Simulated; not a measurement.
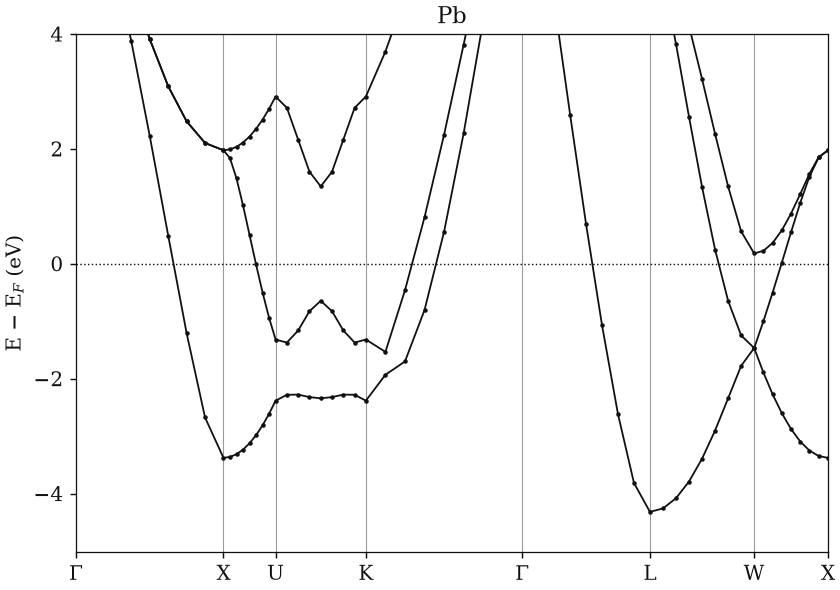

Band structure. Energies are counted from the Fermi level. The path runs straight from each named point to the next.

Question: What lattice type does the k path imply?

Answer: A face-centred cubic lattice: the path Γ–X–U–K–Γ–L–W–X runs through the special points of its Brillouin zone.

This input was run:

```
crystal:
  lattice:
    - [0.0, 2.4698, 2.4698]
    - [2.4698, 0.0, 2.4698]
    - [2.4698, 2.4698, 0.0]
  atoms:
    - { symbol: Pb, position: [0.0, 0.0, 0.0] }
kpoints:
  mp_grid: { grid: [13, 13, 13] }
  band_path:
    path:
      - [0.0, 0.0, 0.0]
      - [0.5, 0.0, 0.5]
      - [0.625, 0.25, 0.625]
      - [0.375, 0.375, 0.75]
      - [0.0, 0.0, 0.0]
      - [0.5, 0.5, 0.5]
      - [0.5, 0.25, 0.75]
      - [0.5, 0.0, 0.5]
    npoints: 8
scf:
  occupations: { method: fermi_dirac, width: 0.08 }
hamiltonian:
  xc: pbe
  pseudopotentials: { kind: all_electron, lapw: { basis_error: 0.00025 } }
output:
  forces: true
  stress: true
  eigenvalues: true
  fatbands: true
  populations: true
  dos: { projected: true, de: 0.2, e_range: [-14, 8] }
```

Run as:
```bash
dft run input.yaml --threads 1 --pin off --max-ram 2048MiB --backend cpu --events-out ev --progress --plain --runs-dir out
```

Question: Does this material conduct, going by its bands?

Answer: A metal: 2 bands cross the Fermi level along this path.

Question: Which levels at K lie nearest to the Fermi level?

Answer: At K the nearest levels lie 1.32 eV below and 2.91 eV above the Fermi level.

Spin-orbit coupling is left out, which matters for Pb.

Time and hardware: the run behind this took 10 s of wall time on one thread (processor not recorded). The program was a development build.
